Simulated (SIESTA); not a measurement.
## Energy of KF along an even scaling of the cell

System: KF (Fm-3m, 2 atoms in the cell).
Method: Kohn-Sham DFT of a periodic cell, PBE, PseudoDojo 0.4 standard, converted to PSML, no spin polarisation (SIESTA 5.4.2).

The 7 runs differ only in the geometry, by an even scaling of the cell at fixed fractional positions. The structure derives from an entry of the Crystallography Open Database.

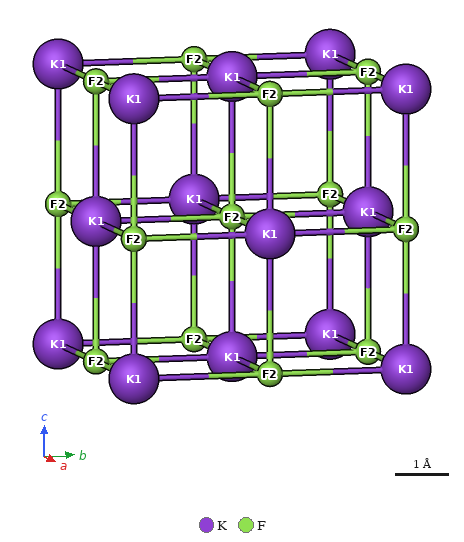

Figure 1. The structure of run 4 (ball-and-stick view of the cell 4 times as large as that of the calculation, set on its symmetry axes, seen slightly off an axis; atoms are numbered from 1 in the order of the input). An atom can appear more than once, as a periodic image.

## Input of run 4
```
SystemName                      Carobbiite
SystemLabel                     KF
NumberOfSpecies                 2
NumberOfAtoms                   2
%block ChemicalSpeciesLabel
  1  19 K
  2   9 F
%endblock ChemicalSpeciesLabel

LatticeConstant                 1.0 Ang
%block LatticeVectors
     0.0000000000     2.6718500000     2.6718500000
     2.6718500000     0.0000000000     2.6718500000
     2.6718500000     2.6718500000     0.0000000000
%endblock LatticeVectors
AtomicCoordinatesFormat         Ang
%block AtomicCoordinatesAndAtomicSpecies
     0.0000000000     0.0000000000     0.0000000000  1
     2.6718500000     2.6718500000     2.6718500000  2
%endblock AtomicCoordinatesAndAtomicSpecies

%block kgrid.MonkhorstPack
    9   0   0  0.0
    0   9   0  0.0
    0   0   9  0.0
%endblock kgrid.MonkhorstPack
XC.Functional                   GGA
XC.Authors                      PBE
PAO.BasisSize                   DZP
PAO.EnergyShift                 0.003 Ry
Mesh.Cutoff                     800 Ry
OccupationFunction              FD
ElectronicTemperature           0.05 eV
MaxSCFIterations                120
SCF.MustConverge                false
SCF.Mixer.Method                Pulay
SCF.Mixer.Weight                0.25
SCF.Mixer.History               8
SCF.DM.Tolerance                5.0e-05
SCF.H.Tolerance                 1.0e-03 eV
WriteForces                     true
Charge.Mulliken                 end
%block PAO.Basis
  K 5
  n=3 0 2
    3.889 0.000
  n=4 0 2
    9.500 0.000
  n=3 1 2
    4.612 0.000
  n=4 1 1
    9.500
  n=3 2 1
    7.000
%endblock PAO.Basis
```

Command:
```bash
siesta < KF.fdf > KF.out 2>&1
```

Lattice vectors (Å) and fractional positions of run 4:
```
   0.000000    2.671850    2.671850
   2.671850    0.000000    2.671850
   2.671850    2.671850    0.000000
K   0.000000  0.000000  0.000000
F   0.500000  0.500000  0.500000
```

Run 2 differs from it as follows:
```diff
-     0.0000000000     2.6718500000     2.6718500000
-     2.6718500000     0.0000000000     2.6718500000
-     2.6718500000     2.6718500000     0.0000000000
+     0.0000000000     2.6357394923     2.6357394923
+     2.6357394923     0.0000000000     2.6357394923
+     2.6357394923     2.6357394923     0.0000000000
-     2.6718500000     2.6718500000     2.6718500000  2
+     2.6357394923     2.6357394923     2.6357394923  2
```

## Results, with one run withheld

| run | volume per atom (Å³) | free energy per atom, from the lowest run given (meV) | pressure (GPa) | gap on the mesh (eV) |
| --- | --- | --- | --- | --- |
| 1 | 17.929 | 16.69 | 3.61 | 6.50 |
| 2 | 18.311 | ? | ? | ? |
| 3 | 18.692 | 4.29 | 1.72 | 6.27 |
| 4 | 19.074 | 1.22 | 0.87 | 6.16 |
| 5 | 19.455 | 0.00 | 0.17 | 6.06 |
| 6 | 19.837 | 0.31 | −0.44 | 5.96 |
| 7 | 20.218 | 2.09 | −1.05 | 5.86 |

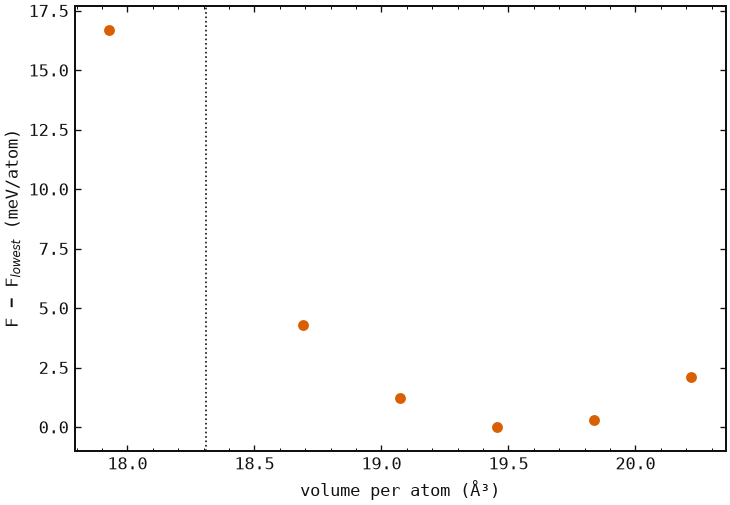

Figure 2. Free energy per atom of the runs given; the dotted line marks run 2.

Estimate the energy of run 2 from the others.

A cubic polynomial in V^(−2/3) (the Birch–Murnaghan form), fitted to the 6 runs given, misses them by at most 0.02 meV per atom. With x = V^(−2/3) − 0.13958 Å⁻², it reads F = 0.72941 + 887.36 x + 2.4555e+05 x² + 8.398e+05 x³ (meV per atom). At run 2 it gives 9.35 meV per atom, and the run itself gives 9.36. The slope of the fit gives a pressure −dF/dV of 2.58 GPa there, and the run prints 2.56 GPa. The fit has its minimum at 19.558 Å³ per atom, where V d²F/dV² gives 33.3 GPa: the bulk modulus at this level, since symmetry fixes the shape and the positions. The gap on the mesh goes, without turning, from 6.50 eV in run 1 to 5.86 eV in run 7; run 2 has 6.38 eV. These are gaps of this functional on this mesh, which can miss the band edges; they aren't the measured gap.

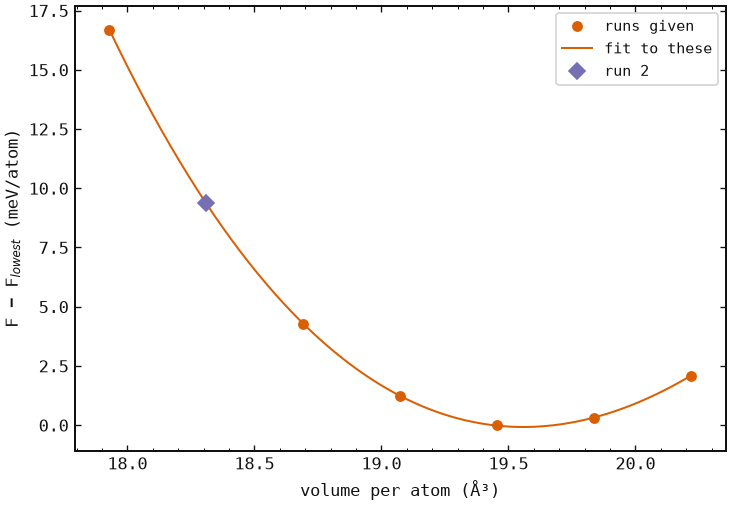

Figure 3. The fit and the withheld run.

## Some lines of the output (run 2)
```
[...]
outcell: Cell volume (Ang**3)        :     36.6216
stepf: Fermi-Dirac step function
siesta: Etot    =     -1490.235691
siesta: FreeEng =     -1490.235691
        iscf     Eharris(eV)        E_KS(eV)     FreeEng(eV)     dDmax    Ef(eV) dHmax(eV)
siesta: E_KS(eV) =            -1491.5945
siesta: E_KS - E_eggbox =     -1491.5945
siesta: Etot    =     -1491.594541
siesta: FreeEng =     -1491.594541
siesta:         Fermi =      -7.162228
siesta: Cell volume =         36.621611 Ang**3
    Orbital volume contribution        =           2.275989 eV
```

Notes: Points of doubt noted for this run: mulliken charges of long orbitals. With a small basis of atomic orbitals these values can differ much from converged plane-wave results.

Run times: 7 timed runs behind this (PBE single point; inputs of 2 atoms) took 32 to 39 s of wall time each (median 33 s), on one thread of Arm Neoverse V2. Launch command of the longest: `siesta KF.fdf > KF.out 2>&1`. The hosts were shared with other jobs, which can slow a run.
